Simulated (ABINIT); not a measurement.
# VO2 (Pnnm) in ABINIT: single point with LDA

Aim: the single point of VO2 with LDA.

Program: ABINIT 10.8.3 (patched build). These are calculated values, not measurements. Logs are shortened: lines on timing, memory, paths and dates and some standing lists are left out, and cuts for length are marked. The log counts tension as positive stress, the text compression.

**1. The structure**

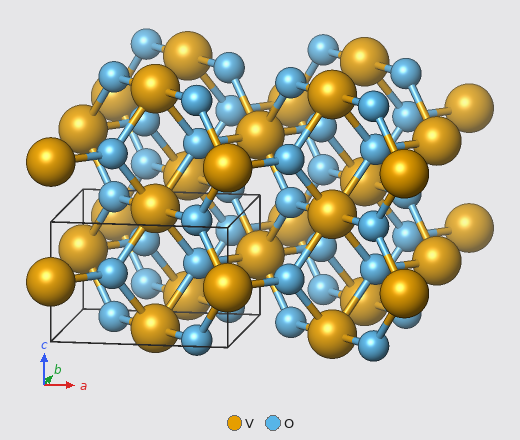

The structure, seen slightly off an axis (vanadium amber, oxygen blue).

The cell is a database's computed one.

**2. Single point, LDA, collinear spin, ferromagnetic start**

File run.abi:

```
# Pseudopotentials
pp_dirpath "./"
pseudos "V.LDA_PW-JTH.xml, O.LDA_PW-JTH.xml"

# Structure
acell 3*1.0
rprim
     8.4636184396     0.0000000000     0.0000000000
     0.0000000000     8.5595371582     0.0000000000
     0.0000000000     0.0000000000     5.7400620008
ntypat 2
znucl 23 8
natom 6
typat 1 1 2 2 2 2
xred
     0.5000000000     0.5000000000     0.0000000000
     0.0000000000     0.0000000000     0.5000000000
     0.7902670000     0.1916740000     0.0000000000
     0.2097330000     0.8083260000     0.0000000000
     0.7097330000     0.6916740000     0.5000000000
     0.2902670000     0.3083260000     0.5000000000
chkprim 0
chksymtnons 0
tolsym 1.0e-6

# Plane-wave basis
ecut 625.861884 eV
pawecutdg 45.0

# k points
kptopt 1
ngkpt 2 2 4
nshiftk 1
shiftk 0.0 0.0 0.0

# Exchange and correlation
ixc 7

# Bands and occupations
nband 31
occopt 3
tsmear 0.00183747

# Spin
nsppol 2
spinat
     0.0000000000     0.0000000000     2.0000000000
     0.0000000000     0.0000000000     2.0000000000
     0.0000000000     0.0000000000     0.0000000000
     0.0000000000     0.0000000000     0.0000000000
     0.0000000000     0.0000000000     0.0000000000
     0.0000000000     0.0000000000     0.0000000000

# SCF cycle
nstep 100
tolvrs 1.0e-9

# Output
iomode 3
prtwf 0
prtden 0
prteig 0
prtebands 0
enunit 2
```

Potentials or basis: JTH PAW LDA v2.0.

The run is started by

```bash
$ abinit run.abi > log 2>&1
```

run.abo:

```text
.Version 10.8.3 of ABINIT
 Symmetries : space group Pn n m (# 58); Bravais oP (primitive ortho.)
================================================================================
 Values of the parameters that define the memory need of the present run
     intxc =       0    ionmov =       0      iscf =      17    lmnmax =      18
     lnmax =       6     mgfft =      40  mpssoang =       3    mqgrid =    3001
     natom =       6  nloc_mem =       2    nspden =       2   nspinor =       1
    nsppol =       2      nsym =       8    n1xccc =       1    ntypat =       2
    occopt =       3   xclevel =       1
       mpw =        2198          nfft =       43200          nkpt =          12
 PAW method is used; the additional fine FFT grid is defined by:
   mgfftf=        54    nfftf =    104976
================================================================================
================================================================================

--------------------------------------------------------------------------------
------------- Echo of variables that govern the present computation ------------
--------------------------------------------------------------------------------
 -outvars: echo values of preprocessed input variables --------
            acell      1.0000000000E+00  1.0000000000E+00  1.0000000000E+00 Bohr
              amu      5.09415000E+01  1.59994000E+01
          chkprim           0
      chksymtnons           0
             ecut      2.30000000E+01 Hartree
           enunit           2
              ixc           7
         kptrlatt        2    0    0      0    2    0      0    0    4
          kptrlen      1.69272369E+01
            natom           6
            nband          31
            ngfft          40      40      27
          ngfftdg          54      54      36
             nkpt          12
           nspden           2
           nsppol           2
            nstep         100
             nsym           8
           ntypat           2
           occopt           3
        pawecutdg      4.50000000E+01 Hartree
           prtden           0
        prtebands           0
           prteig           0
            prtwf           0
            rprim      8.4636184396E+00  0.0000000000E+00  0.0000000000E+00
                       0.0000000000E+00  8.5595371582E+00  0.0000000000E+00
                       0.0000000000E+00  0.0000000000E+00  5.7400620008E+00
          spgroup          58
           spinat      0.0000000000E+00  0.0000000000E+00  2.0000000000E+00
                       0.0000000000E+00  0.0000000000E+00  2.0000000000E+00
                       0.0000000000E+00  0.0000000000E+00  0.0000000000E+00
                       0.0000000000E+00  0.0000000000E+00  0.0000000000E+00
                       0.0000000000E+00  0.0000000000E+00  0.0000000000E+00
                       0.0000000000E+00  0.0000000000E+00  0.0000000000E+00
           tolsym      1.00000000E-06
           tolvrs      1.00000000E-09
           tsmear      1.83747000E-03 Hartree
            typat      1  1  2  2  2  2
[... 243 lines left out ...]
   5.27736    5.49938    5.63058    5.64427    5.67874    7.75591    7.96549
 prteigrs : prtvol=0 or 1, do not print more k-points.

 Eigenvalues (   eV  ) for nkpt=  12  k points, SPIN DOWN:
 kpt#   1, nband= 31, wtk=  0.06250, kpt=  0.0000  0.0000  0.0000 (reduced coord)
 -58.31539  -58.30538  -32.54820  -32.54296  -32.43425  -32.41079  -32.36913  -32.36542
 -13.40104  -11.92887  -11.45070  -11.43976   -1.21178   -0.56744   -0.26818    0.94632
   0.97053    1.98160    2.20517    2.26742    3.90010    4.29507    4.30650    4.74186
   6.34038    6.46524    6.60121    6.62727    6.66927    8.54506    8.75924
 prteigrs : prtvol=0 or 1, do not print more k-points.

--- !EnergyTerms
iteration_state     : {dtset: 1, }
comment             : Components of total free energy in Hartree
kinetic             :  4.94893439059228E+01
hartree             :  4.99707208490831E+01
xc                  : -1.91199073247907E+01
Ewald energy        : -1.47328975130497E+02
psp_core            :  7.40512540369676E+00
local_psp           : -1.58718670105978E+02
PAW spherical_terms :  9.17980867719099E+00
internal            : -2.09122553725372E+02
'-kT*entropy'       : -1.06136442126423E-03
total_energy        : -2.09123615089793E+02
total_energy_eV     : -5.69054346336423E+03
...

--- !EnergyTermsDC
iteration_state     : {dtset: 1, }
comment             : '"Double-counting" decomposition of free energy'
band_energy         : -2.48189452514065E+01
Ewald energy        : -1.47328975130497E+02
psp_core            :  7.40512540369676E+00
xc_dc               : -4.44110206398342E+01
PAW spherical_terms :  3.12643654338487E-02
internal            : -2.09122551252607E+02
'-kT*entropy'       : -1.06136442126423E-03
total_energy_dc     : -2.09123612617029E+02
total_energy_dc_eV  : -5.69054339607687E+03
...

--- !EnergyTermsWithPAWCore
iteration_state     : {dtset: 1, }
comment             : 'Components of total free energy, including PAW core contributions'
Total energy        : -2.19427501760521E+03
Total energy DC     : -2.19427501513245E+03
Total energy (eV)   : -5.97092650339622E+04
Total energy DC (eV): -5.97092649666749E+04
...

 Cartesian components of stress tensor (hartree/bohr^3)
  sigma(1 1)=  5.22764456E-04  sigma(3 2)=  0.00000000E+00
  sigma(2 2)=  4.93791458E-04  sigma(3 1)=  0.00000000E+00
  sigma(3 3)=  1.19360678E-03  sigma(2 1)=  0.00000000E+00

-Cartesian components of stress tensor (GPa)         [Pressure= -2.1675E+01 GPa]
- sigma(1 1)=  1.53802613E+01  sigma(3 2)=  0.00000000E+00
- sigma(2 2)=  1.45278463E+01  sigma(3 1)=  0.00000000E+00
- sigma(3 3)=  3.51171237E+01  sigma(2 1)=  0.00000000E+00

== END DATASET(S) ==============================================================
================================================================================

 -outvars: echo values of variables after computation  --------
            acell      1.0000000000E+00  1.0000000000E+00  1.0000000000E+00 Bohr
           etotal     -2.0912361262E+02
            fcart     -0.0000000000E+00 -0.0000000000E+00 -0.0000000000E+00
                      -0.0000000000E+00 -0.0000000000E+00 -0.0000000000E+00
                       4.7714472174E-03 -1.9442676157E-03 -0.0000000000E+00
                      -4.7714472174E-03  1.9442676157E-03 -0.0000000000E+00
                      -4.7714472174E-03 -1.9442676157E-03 -0.0000000000E+00
                       4.7714472174E-03  1.9442676157E-03 -0.0000000000E+00
            rprim      8.4636184396E+00  0.0000000000E+00  0.0000000000E+00
                       0.0000000000E+00  8.5595371582E+00  0.0000000000E+00
                       0.0000000000E+00  0.0000000000E+00  5.7400620008E+00
           strten      5.2276445587E-04  4.9379145810E-04  1.1936067754E-03
                       0.0000000000E+00  0.0000000000E+00  0.0000000000E+00
           xangst      2.2393769985E+00  2.2647559985E+00  0.0000000000E+00
                       0.0000000000E+00  0.0000000000E+00  1.5187549990E+00
                       3.5394114849E+00  8.6818968250E-01  0.0000000000E+00
                       9.3934251205E-01  3.6613223144E+00  0.0000000000E+00
                       3.1787195105E+00  3.1329456810E+00  1.5187549990E+00
                       1.3000344864E+00  1.3965663160E+00  1.5187549990E+00
             xred      5.0000000000E-01  5.0000000000E-01  0.0000000000E+00
                       0.0000000000E+00  0.0000000000E+00  5.0000000000E-01
                       7.9026700000E-01  1.9167400000E-01  0.0000000000E+00
                       2.0973300000E-01  8.0832600000E-01  0.0000000000E+00
                       7.0973300000E-01  6.9167400000E-01  5.0000000000E-01
                       2.9026700000E-01  3.0832600000E-01  5.0000000000E-01
 Calculation completed.
```

It took 48 s on 1 thread of Arm Neoverse V2, shared host; peak memory 0.13 GiB.

Results:

```
Free energy            : -5690.5434 eV
Pressure               : -21.7 GPa
Largest force          : 0.265 eV/Å
Band gap on the k mesh : none (metal or under the smearing width)
Net moment             : 2.00 μB per cell
Site moments           : V +1.02; O -0.05 μB
```

Forces in eV/Å, atoms in the order of the input:
```
V    0.000  0.000  0.000
V    0.000  0.000  0.000
O    0.245 -0.100  0.000
O   -0.245  0.100  0.000
O   -0.245 -0.100  0.000
O    0.245  0.100  0.000
```

Levels at points of the mesh, in eV from the Fermi level:
Spin up:
```
           k point  band 23  band 24  band 25  band 26  band 27  band 28  band 29  band 30
(0.00, 0.00, 0.00)    -1.60    -1.16    -0.71    -0.49    -0.36    -0.35    -0.31     1.76
(0.50, 0.00, 0.00)    -1.82    -1.82    -0.10    -0.10     0.41     0.41     0.92     0.92
(0.00, 0.50, 0.00)    -1.92    -1.92    -0.11    -0.11     0.42     0.42     0.91     0.91
(0.50, 0.50, 0.00)    -2.45    -2.45    -0.70    -0.70    -0.30    -0.30     1.32     1.32
(0.00, 0.00, 0.50)    -2.70    -2.70     0.12     0.12     0.67     0.67     1.19     1.19
(0.50, 0.00, 0.50)    -2.12    -2.12    -0.57    -0.57     0.14     0.14     1.35     1.35
(0.00, 0.50, 0.50)    -2.29    -2.29    -0.63    -0.63     0.13     0.13     1.46     1.46
(0.50, 0.50, 0.50)    -1.82    -1.82     0.15     0.15     0.33     0.33     0.57     0.57
```
Spin down:
| k point | band 21 | band 22 | band 23 | band 24 | band 25 | band 26 | band 27 | band 28 |
| --- | --- | --- | --- | --- | --- | --- | --- | --- |
| (0.00, 0.00, 0.00) | -2.09 | -1.70 | -1.68 | -1.25 | 0.35 | 0.47 | 0.61 | 0.64 |
| (0.50, 0.00, 0.00) | -3.26 | -3.26 | -1.91 | -1.91 | 0.91 | 0.91 | 1.31 | 1.31 |
| (0.00, 0.50, 0.00) | -3.29 | -3.29 | -2.01 | -2.01 | 0.89 | 0.89 | 1.32 | 1.32 |
| (0.50, 0.50, 0.00) | -2.87 | -2.87 | -2.49 | -2.49 | 0.34 | 0.34 | 0.69 | 0.69 |
| (0.00, 0.00, 0.50) | -3.88 | -3.88 | -2.70 | -2.70 | 1.25 | 1.25 | 1.45 | 1.45 |
| (0.50, 0.00, 0.50) | -3.36 | -3.36 | -2.22 | -2.22 | 0.36 | 0.36 | 1.28 | 1.28 |
| (0.00, 0.50, 0.50) | -3.20 | -3.20 | -2.37 | -2.37 | 0.29 | 0.29 | 1.28 | 1.28 |
| (0.50, 0.50, 0.50) | -2.66 | -2.66 | -1.88 | -1.88 | 1.08 | 1.08 | 1.30 | 1.30 |

Caveat: the k mesh is coarse (spacing up to 0.70 Å⁻¹), so the values aren't converged; so large a pressure means that the cell lies far from this level's equilibrium, or that cutoff or potentials fall short; semilocal functionals often make such compounds metallic where correlation or magnetic order opens a gap, which also shifts bond lengths; the atomic spheres overlap. With open d or f shells a metallic result of LDA can be an artefact of self-interaction; +U or a hybrid may open a gap.
